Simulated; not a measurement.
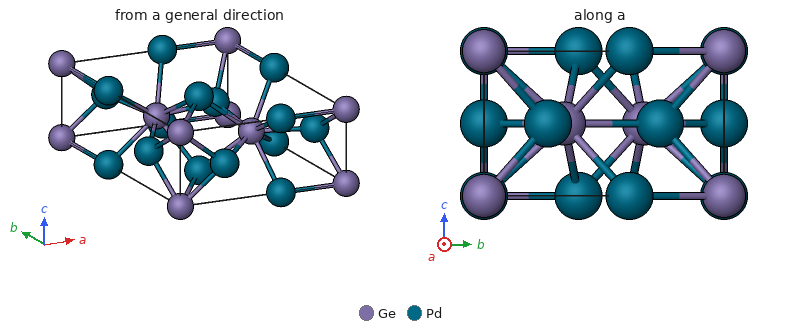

Shown here is a ball-and-stick view of the crystal, taken from a general direction and along the a axis. The frame is the conventional unit cell; atoms at its boundary are shown with their periodic copies.

The bonds drawn are Ge–Pd up to 3.23 Å (cut-off distances).

### Find the formula by counting the atoms in the cell.

GePd₂. The cell holds 3 Ge, 6 Pd, counting shared atoms by their share.

### What kind of lattice is this?

Primitive hexagonal.

### Which space group does it belong to?

P-62m (No. 189), with Ge on 2d, Ge on 1a, Pd on 3f and Pd on 3g.

The initial geometry was a structure listed in the Materials Project. Earlier steps of the study may have refined or changed the cell and positions. It went into a calculation with the program.

The PBE single point behind this (9 atoms in its input) took 11 s of wall time on one thread of Arm Neoverse V2, with a peak memory of 0.4 GiB. The host was shared with other jobs. The program was a development build.
